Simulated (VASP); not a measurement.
Geometry relaxation of MnSn$_{2}$ (part 1 of 6)

System: MnSn$_{2}$ (I4/mcm, 6 atoms in the cell).
Method: Kohn-Sham DFT of a periodic cell, PBEsol with rVV10, VASP PAW PBE potentials, recommended, spin-polarised (VASP 6.6.1).

The structure derives from an entry of the Crystallography Open Database.

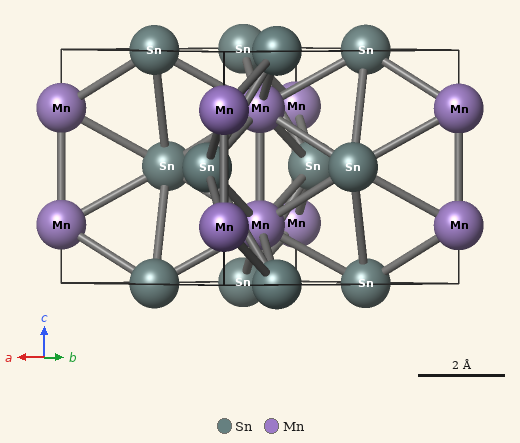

Fig. 1: The structure as given in the input (ball-and-stick view of the cell 2 times as large as that of the calculation, set on its symmetry axes, seen at an oblique angle). Near neighbours in the crystal (not all of them lie inside the picture): Sn has 4 Mn at 2.84 Å and 3 Sn at 3.06 to 3.19 Å; Mn has 2 Mn at 2.72 Å and 8 Sn at 2.84 Å.

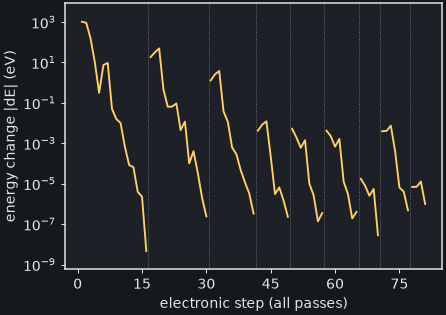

Fig. 2: Convergence of the self-consistent field: energy change |dE| against the electronic step. Each stretch between dotted lines is the SCF of one geometry step of a relaxation. The 9 ionic steps take 4 to 16 electronic steps each. The density is held fixed in the first few steps, and dE rises again when its update begins.

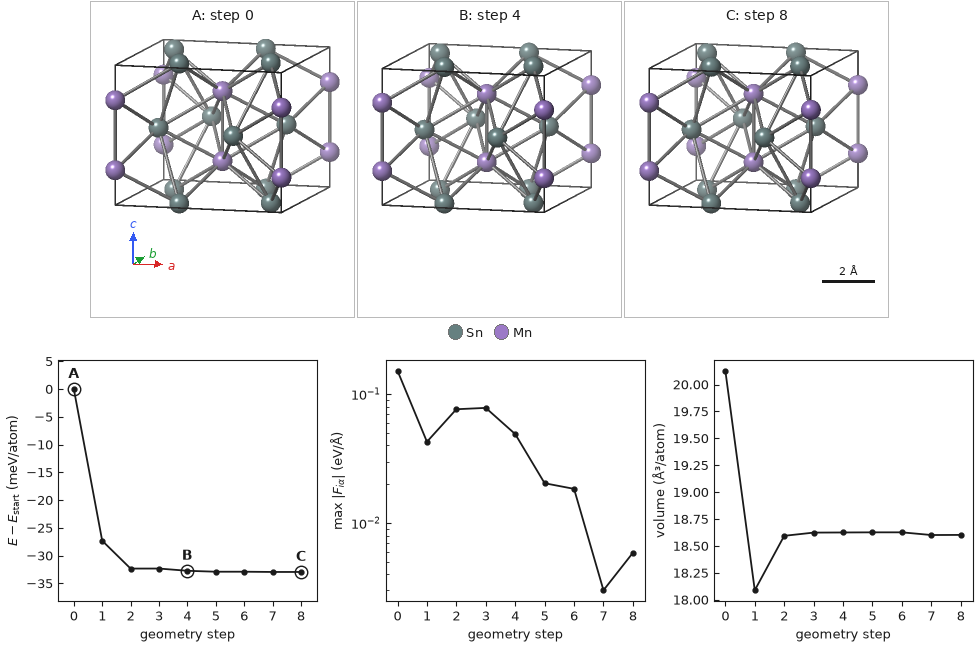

Fig. 3: Frames of the relaxation (ball-and-stick view of the cell 2 times as large as that of the calculation, set on its symmetry axes, seen slightly off an axis) above the curves, on which the letters mark them (steps are counted from 0).

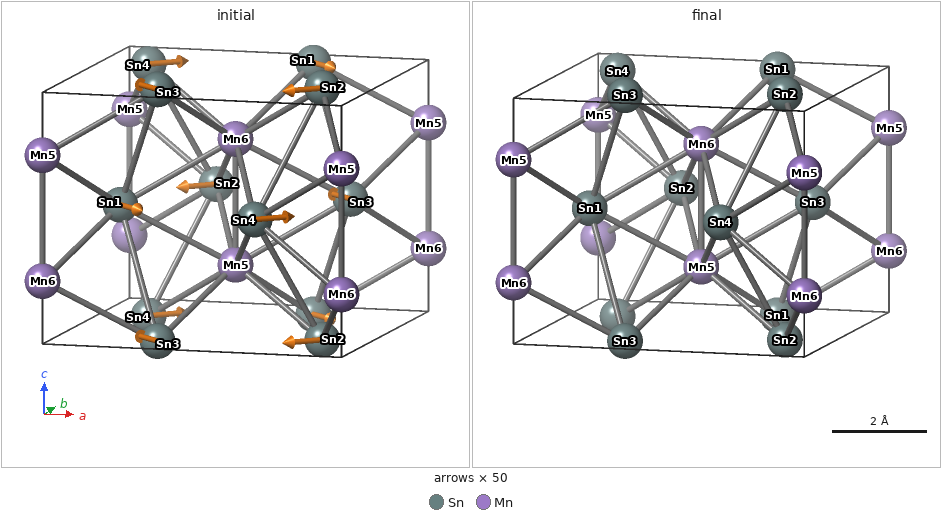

Fig. 4: Before (left) and after (right) the relaxation, at one scale (ball-and-stick view of the cell 2 times as large as that of the calculation, set on its symmetry axes, seen slightly off an axis). The orange arrows give the displacements (without the part carried along by the change of the cell), magnified 50 times. After 8 geometry steps the energy has fallen by 32.9 meV per atom. The largest force component goes from 0.15 to 0.0059 eV/Å. The largest moves relative to the cell, 0.020 Å, are those of Sn1, Sn2, Sn3 and Sn4. Mn stays in place. The volume changes by −7.6 %, with a = b 6.659 → 6.478 Å (−2.7 %), c 5.447 → 5.320 Å (−2.3 %). Distances before and after: Sn1–Sn3 3.185 → 3.087 Å, Sn1–Mn5 2.842 → 2.762 Å, Mn5–Mn6 2.723 → 2.660 Å. The space group stays I4/mcm (No. 140). (Atoms are counted from 1 in the order of the input.)

These pictures come from the run below.

INCAR:
```
PREC     = Accurate       # precision mode
ENCUT    = 600            # plane-wave cutoff, eV
EDIFF    = 1E-6           # SCF threshold, eV
ISMEAR   = -1             # smearing method
SIGMA    = 0.05           # smearing width, eV
LREAL    = False          # projectors in reciprocal space
LASPH    = True           # aspherical terms in the spheres
NELM     = 150            # most SCF steps
ALGO     = Fast           # electronic algorithm
ISIF     = 3              # what is computed and relaxed
LWAVE    = False          # write WAVECAR
LCHARG   = False          # write CHGCAR
ISPIN    = 2              # spin polarisation
MAGMOM   = 0 0 0 0 4 4    # initial moments
LORBIT   = 11             # projections on sites
LMAXMIX  = 4              # l up to which the mixer works
GGA      = PS             # functional
LUSE_VDW = True         
IVDW_NL  = 2            
BPARAM   = 20.0         
CPARAM   = 0.0093       
IBRION   = 2              # ionic algorithm
NSW      = 60             # ionic steps
EDIFFG   = -0.01          # ionic threshold
```

KPOINTS:
```
regular mesh
0
Gamma
  5 5 5
```

POSCAR:
```
MnSn2
1.0
   -3.3295000000      3.3295000000      2.7235000000
    3.3295000000     -3.3295000000      2.7235000000
    3.3295000000      3.3295000000     -2.7235000000
Sn Mn
4 2
Direct
    0.8377000000      0.6623000000      0.5000000000
    0.3377000000      0.8377000000      0.1754000000
    0.1623000000      0.3377000000      0.5000000000
    0.6623000000      0.1623000000      0.8246000000
    0.7500000000      0.7500000000      0.0000000000
    0.2500000000      0.2500000000      0.0000000000
```

Command:
```bash
cat potpaw_PBE.64/Sn_d/POTCAR potpaw_PBE.64/Mn_pv/POTCAR > POTCAR
mpirun -np 1 vasp_std > vasp.out
```

OSZICAR:
```
N       E                     dE             d eps       ncg     rms          rms(c)
DAV:   1     0.103734366703E+04    0.10373E+04   -0.44604E+04  3980   0.276E+03
DAV:   2     0.127805192280E+03   -0.90954E+03   -0.87889E+03  3816   0.739E+02
DAV:   3    -0.271058659549E+02   -0.15491E+03   -0.14884E+03  3861   0.247E+02
DAV:   4    -0.372566912288E+02   -0.10151E+02   -0.99131E+01  4521   0.647E+01
DAV:   5    -0.375695920809E+02   -0.31290E+00   -0.31234E+00  4542   0.121E+01    0.196E+01
RMM:   6    -0.449742398969E+02   -0.74046E+01   -0.46464E+01  3851   0.287E+01    0.317E+01
RMM:   7    -0.355100138687E+02    0.94642E+01   -0.10916E+01  4154   0.162E+01    0.533E+00
RMM:   8    -0.355606158080E+02   -0.50602E-01   -0.77162E-01  4061   0.439E+00    0.202E+00
RMM:   9    -0.355446951721E+02    0.15921E-01   -0.21361E-01  4039   0.192E+00    0.138E+00
RMM:  10    -0.355547416616E+02   -0.10046E-01   -0.37490E-02  4800   0.110E+00    0.504E-01
RMM:  11    -0.355540646602E+02    0.67700E-03   -0.83375E-03  4986   0.505E-01    0.272E-01
RMM:  12    -0.355539807481E+02    0.83912E-04   -0.21242E-03  4822   0.278E-01    0.113E-01
RMM:  13    -0.355540457878E+02   -0.65040E-04   -0.74186E-04  5494   0.136E-01    0.607E-02
RMM:  14    -0.355540497385E+02   -0.39507E-05   -0.94448E-05  5252   0.496E-02    0.289E-02
RMM:  15    -0.355540519933E+02   -0.22548E-05   -0.22727E-05  4054   0.245E-02    0.944E-03
RMM:  16    -0.355540519887E+02    0.46202E-08   -0.65743E-06  3255   0.125E-02
   1 F= -.35554052E+02 E0= -.35536124E+02  d E =-.355541E+02  mag=     4.5280
       N       E                     dE             d eps       ncg     rms          rms(c)
DAV:   1    -0.539758080735E+02   -0.18422E+02   -0.24116E+02  4162   0.143E+02    0.414E+01
RMM:   2    -0.855368527541E+02   -0.31561E+02   -0.26670E+02  3931   0.876E+01    0.611E+01
RMM:   3    -0.360664558181E+02    0.49470E+02   -0.61847E+01  4146   0.390E+01    0.130E+01
RMM:   4    -0.356158170790E+02    0.45064E+00   -0.32599E+00  4344   0.109E+01    0.790E+00
RMM:   5    -0.355514332123E+02    0.64384E-01   -0.94966E-01  4444   0.469E+00    0.617E+00
RMM:   6    -0.356166963899E+02   -0.65263E-01   -0.48384E-01  4383   0.367E+00    0.371E+00
RMM:   7    -0.357101122495E+02   -0.93416E-01   -0.17582E-01  4678   0.238E+00    0.145E+00
RMM:   8    -0.357056207720E+02    0.44915E-02   -0.97742E-02  4518   0.141E+00    0.132E+00
RMM:   9    -0.357173905062E+02   -0.11770E-01   -0.19134E-02  4887   0.741E-01    0.340E-01
RMM:  10    -0.357174920517E+02   -0.10155E-03   -0.59706E-03  5137   0.331E-01    0.293E-01
RMM:  11    -0.357178989080E+02   -0.40686E-03   -0.13784E-03  4656   0.169E-01    0.802E-02
RMM:  12    -0.357179333366E+02   -0.34429E-04   -0.39824E-04  5084   0.817E-02    0.283E-02
RMM:  13    -0.357179353582E+02   -0.20216E-05   -0.35556E-05  4123   0.301E-02    0.124E-02
RMM:  14    -0.357179351162E+02    0.24197E-06   -0.62466E-06  3404   0.139E-02
   2 F= -.35717935E+02 E0= -.35704775E+02  d E =-.163883E+00  mag=     3.9343
       N       E                     dE             d eps       ncg     rms          rms(c)
DAV:   1    -0.369963333559E+02   -0.12784E+01   -0.17264E+01  4137   0.439E+01    0.103E+01
RMM:   2    -0.395708158335E+02   -0.25745E+01   -0.88247E+00  3923   0.162E+01    0.205E+01
RMM:   3    -0.357985102068E+02    0.37723E+01   -0.33297E+00  4052   0.102E+01    0.269E+00
RMM:   4    -0.357605523505E+02    0.37958E-01   -0.22180E-01  4215   0.325E+00    0.119E+00
RMM:   5    -0.357489498121E+02    0.11603E-01   -0.51777E-02  4561   0.156E+00    0.407E-01
RMM:   6    -0.357483311749E+02    0.61864E-03   -0.13413E-02  4667   0.659E-01    0.221E-01
RMM:   7    -0.357480429483E+02    0.28823E-03   -0.26455E-03  5470   0.290E-01    0.132E-01
RMM:   8    -0.357479955681E+02    0.47380E-04   -0.31799E-04  4703   0.119E-01    0.413E-02
RMM:   9    -0.357480071868E+02   -0.11619E-04   -0.10842E-04  5349   0.557E-02    0.180E-02
RMM:  10    -0.357480104394E+02   -0.32527E-05   -0.14053E-05  3934   0.201E-02    0.690E-03
RMM:  11    -0.357480107745E+02   -0.33509E-06   -0.22809E-06  2669   0.101E-02
   3 F= -.35748011E+02 E0= -.35734530E+02  d E =-.193959E+00  mag=     3.9772
       N       E                     dE             d eps       ncg     rms          rms(c)
DAV:   1    -0.357522021990E+02   -0.41918E-02   -0.57314E-02  4036   0.247E+00    0.597E-01
RMM:   2    -0.357604380418E+02   -0.82358E-02   -0.37178E-02  3878   0.103E+00    0.107E+00
RMM:   3    -0.357482067021E+02    0.12231E-01   -0.12269E-02  4093   0.598E-01    0.104E-01
RMM:   4    -0.357479812326E+02    0.22547E-03   -0.98613E-04  4223   0.228E-01    0.347E-02
RMM:   5    -0.357479781696E+02    0.30630E-05   -0.13536E-04  4910   0.643E-02    0.205E-02
RMM:   6    -0.357479716362E+02    0.65335E-05   -0.23847E-05  4500   0.303E-02    0.109E-02
RMM:   7    -0.357479701918E+02    0.14443E-05   -0.79173E-06  3731   0.166E-02    0.522E-03
RMM:   8    -0.357479704218E+02   -0.23000E-06   -0.16317E-06  2547   0.849E-03
   4 F= -.35747970E+02 E0= -.35734456E+02  d E =-.193918E+00  mag=     3.9811
       N       E                     dE             d eps       ncg     rms          rms(c)
DAV:   1    -0.357531413071E+02   -0.51711E-02   -0.60575E-01  4270   0.353E+00    0.501E-01
RMM:   2    -0.357512199319E+02    0.19214E-02   -0.19912E-02  4432   0.115E+00    0.275E-01
RMM:   3    -0.357518153554E+02   -0.59542E-03   -0.11418E-02  4695   0.623E-01    0.369E-01
RMM:   4    -0.357503876152E+02    0.14277E-02   -0.20413E-03  4584   0.266E-01    0.960E-02
RMM:   5    -0.357503977133E+02   -0.10098E-04   -0.30311E-04  5191   0.903E-02    0.687E-02
RMM:   6    -0.357503950246E+02    0.26887E-05   -0.52854E-05  4764   0.371E-02    0.275E-02
RMM:   7    -0.357503948875E+02    0.13708E-06   -0.15710E-05  3850   0.194E-02    0.771E-03
RMM:   8    -0.357503952394E+02   -0.35191E-06   -0.34529E-06  2950   0.105E-02
   5 F= -.35750395E+02 E0= -.35737018E+02  d E =-.242482E-02  mag=     3.9845
       N       E                     dE             d eps       ncg     rms          rms(c)
DAV:   1    -0.357545999592E+02   -0.42051E-02   -0.71189E-01  4208   0.382E+00    0.541E-01
RMM:   2    -0.357523428528E+02    0.22571E-02   -0.23362E-02  4437   0.124E+00    0.295E-01
RMM:   3    -0.357530243219E+02   -0.68147E-03   -0.13381E-02  4702   0.674E-01    0.399E-01
RMM:   4    -0.357513825631E+02    0.16418E-02   -0.24181E-03  4595   0.289E-01    0.105E-01
RMM:   5    -0.357513950939E+02   -0.12531E-04   -0.35020E-04  5206   0.971E-02    0.752E-02
RMM:   6    -0.357513919893E+02    0.31046E-05   -0.61849E-05  4884   0.401E-02    0.303E-02
RMM:   7    -0.357513917971E+02    0.19228E-06   -0.18568E-05  3958   0.208E-02    0.826E-03
RMM:   8    -0.357513922024E+02   -0.40537E-06   -0.40407E-06  2985   0.109E-02
   6 F= -.35751392E+02 E0= -.35738152E+02  d E =-.342178E-02  mag=     3.9883
       N       E                     dE             d eps       ncg     rms          rms(c)
DAV:   1    -0.357514092873E+02   -0.17490E-04   -0.25768E-03  3911   0.230E-01    0.317E-02
RMM:   2    -0.357514013966E+02    0.78907E-05   -0.85583E-05  4375   0.755E-02    0.171E-02
RMM:   3    -0.357514039424E+02   -0.25458E-05   -0.48050E-05  4727   0.403E-02    0.232E-02
RMM:   4    -0.357513984217E+02    0.55207E-05   -0.84222E-06  3599   0.173E-02    0.649E-03
RMM:   5    -0.357513984496E+02   -0.27931E-07   -0.13287E-06  2470   0.714E-03
   7 F= -.35751398E+02 E0= -.35738167E+02  d E =-.342803E-02  mag=     3.9887
       N       E                     dE             d eps       ncg     rms          rms(c)
DAV:   1    -0.357553606125E+02   -0.39622E-02   -0.15312E-01  5441   0.254E+00    0.530E-01
RMM:   2    -0.357594490888E+02   -0.40885E-02   -0.25649E-02  4052   0.982E-01    0.834E-01
RMM:   3    -0.357520525501E+02    0.73965E-02   -0.82360E-03  4210   0.505E-01    0.142E-01
RMM:   4    -0.357516479146E+02    0.40464E-03   -0.95894E-04  4408   0.210E-01    0.378E-02
RMM:   5    -0.357516544002E+02   -0.64856E-05   -0.25351E-04  4592   0.927E-02    0.244E-02
RMM:   6    -0.357516584859E+02   -0.40858E-05   -0.61326E-05  5225   0.453E-02    0.156E-02
RMM:   7    -0.357516589643E+02   -0.47834E-06   -0.53953E-06  3362   0.149E-02
   8 F= -.35751659E+02 E0= -.35738410E+02  d E =-.260515E-03  mag=     3.9875
       N       E                     dE             d eps       ncg     rms          rms(c)
DAV:   1    -0.357516653937E+02   -0.69078E-05   -0.27089E-04  5457   0.108E-01    0.229E-02
RMM:   2    -0.357516724049E+02   -0.70112E-05   -0.45477E-05  4064   0.419E-02    0.352E-02
RMM:   3    -0.357516597009E+02    0.12704E-04   -0.14717E-05  3331   0.215E-02    0.620E-03
RMM:   4    -0.357516587121E+02    0.98887E-06   -0.14996E-06  2491   0.724E-03
   9 F= -.35751659E+02 E0= -.35738411E+02  d E =-.260262E-03  mag=     3.9875
```

Parts of OUTCAR:
```
PREC = Accurate
   ENCUT = 600
   EDIFF = 1E-6
   ISMEAR = -1
   LREAL = False
   LASPH = True
   NELM = 150
   ISIF = 3
   ISPIN = 2
   LORBIT = 11
   GGA = PS
   IVDW_NL = 2
   BPARAM = 20.0
   IBRION = 2
   NSW = 60
   EDIFFG = -0.01

 ion  position               nearest neighbor table
   1  0.838  0.662  0.500-   6 2.84   6 2.84   5 2.84   5 2.84   3 3.06   3 3.19   3 3.19   2 3.48
                             4 3.48   4 3.48   2 3.48   2 3.53   4 3.53   2 3.53   4 3.53
   2  0.338  0.838  0.175-   6 2.84   5 2.84   5 2.84   6 2.84   4 3.06   4 3.19   4 3.19   3 3.48
                             1 3.48   1 3.48   3 3.48   1 3.53   3 3.53   1 3.53   3 3.53
   3  0.162  0.338  0.500-   5 2.84   5 2.84   6 2.84   6 2.84   1 3.06   1 3.19   1 3.19   2 3.48
                             4 3.48   4 3.48   2 3.48   2 3.53   4 3.53   4 3.53   2 3.53
   4  0.662  0.162  0.825-   6 2.84   5 2.84   5 2.84   6 2.84   2 3.06   2 3.19   2 3.19   3 3.48
                             1 3.48   1 3.48   3 3.48   1 3.53   3 3.53   1 3.53   3 3.53
   5  0.750  0.750  0.000-   6 2.72   6 2.72   3 2.84   3 2.84   1 2.84   4 2.84   1 2.84   2 2.84
                             4 2.84   2 2.84
   6  0.250  0.250  0.000-   5 2.72   5 2.72   1 2.84   1 2.84   3 2.84   3 2.84   4 2.84   2 2.84
                             4 2.84   2 2.84

  LATTYP: Found a body centered tetragonal cell.
 ALAT       =     6.6590000000
 C/A-ratio  =     0.8179906893

  Lattice vectors:

 A1 = (  -3.3295000000,   3.3295000000,   2.7235000000)
 A2 = (   3.3295000000,  -3.3295000000,   2.7235000000)
 A3 = (   3.3295000000,   3.3295000000,  -2.7235000000)

Analysis of symmetry for initial positions (statically):
=====================================================================
 Subroutine PRICEL returns:
 Original cell was already a primitive cell.

 Routine SETGRP: Setting up the symmetry group for a
 body centered tetragonal supercell.

 Subroutine GETGRP returns: Found 16 space group operations
 (whereof  8 operations were pure point group operations)
 out of a pool of 16 trial point group operations.

The static configuration has the point symmetry C_4h.
 The point group associated with its full space group is D_4h.

Analysis of symmetry for dynamics (positions and initial velocities):
=====================================================================
 Subroutine PRICEL returns:
 Original cell was already a primitive cell.

 Routine SETGRP: Setting up the symmetry group for a
 body centered tetragonal supercell.

 Subroutine GETGRP returns: Found 16 space group operations
 (whereof  8 operations were pure point group operations)
 out of a pool of 16 trial point group operations.

The dynamic configuration has the point symmetry C_4h.
 The point group associated with its full space group is D_4h.

Analysis of structural, dynamic, and magnetic symmetry:
=====================================================================
 Subroutine PRICEL returns:
 Original cell was already a primitive cell.

 Routine SETGRP: Setting up the symmetry group for a
 body centered tetragonal supercell.

 Subroutine GETGRP returns: Found 16 space group operations
 (whereof  8 operations were pure point group operations)
 out of a pool of 16 trial point group operations.

The overall configuration has the point symmetry C_4h.
 The point group associated with its full space group is D_4h.

 Subroutine INISYM returns: Found 16 space group operations
 (whereof  8 operations are pure point group operations),
 and found     1 'primitive' translations

----------------------------------------------------------------------------------------

                                     Primitive cell

  volume of cell :     120.7662

  direct lattice vectors                    reciprocal lattice vectors
    -3.329500000  3.329500000  2.723500000     0.000000000  0.150172699  0.183587296
     3.329500000 -3.329500000  2.723500000     0.150172699  0.000000000  0.183587296
     3.329500000  3.329500000 -2.723500000     0.150172699  0.150172699  0.000000000

  length of vectors
     5.439539755  5.439539755  5.439539755     0.237183757  0.237183757  0.212376267

  position of ions in fractional coordinates (direct lattice)
     0.837700000  0.662300000  0.500000000
     0.337700000  0.837700000  0.175400000
     0.162300000  0.337700000  0.500000000
     0.662300000  0.162300000  0.824600000
     0.750000000  0.750000000  0.000000000
     0.250000000  0.250000000  0.000000000

  ion indices of the primitive-cell ions
   primitive index   ion index
                 1           1
                 2           2
                 3           3
                 4           4
                 5           5
                 6           6

----------------------------------------------------------------------------------------

 KPOINTS: regular mesh

Automatic generation of k-mesh.
 Grid dimensions read from file:
 generate k-points for:    5    5    5

 Generating k-lattice:

  Cartesian coordinates                     Fractional coordinates (reciprocal lattice)
     0.000000000  0.030034540  0.036717459     0.200000000  0.000000000 -0.000000000
     0.030034540  0.000000000  0.036717459     0.000000000  0.200000000 -0.000000000
     0.030034540  0.030034540  0.000000000     0.000000000  0.000000000  0.200000000

  Length of vectors
     0.047436751  0.047436751  0.042475253

  Shift w.r.t. Gamma in fractional coordinates (k-lattice)
     0.000000000  0.000000000  0.000000000

 Subroutine IBZKPT returns following result:
 ===========================================
```

Timing: the VASP run behind this (6 atoms in its input) needed 30 min of wall time on one MPI rank of Intel Xeon 6975P-C (Granite Rapids). The host was shared, so the time is rough.
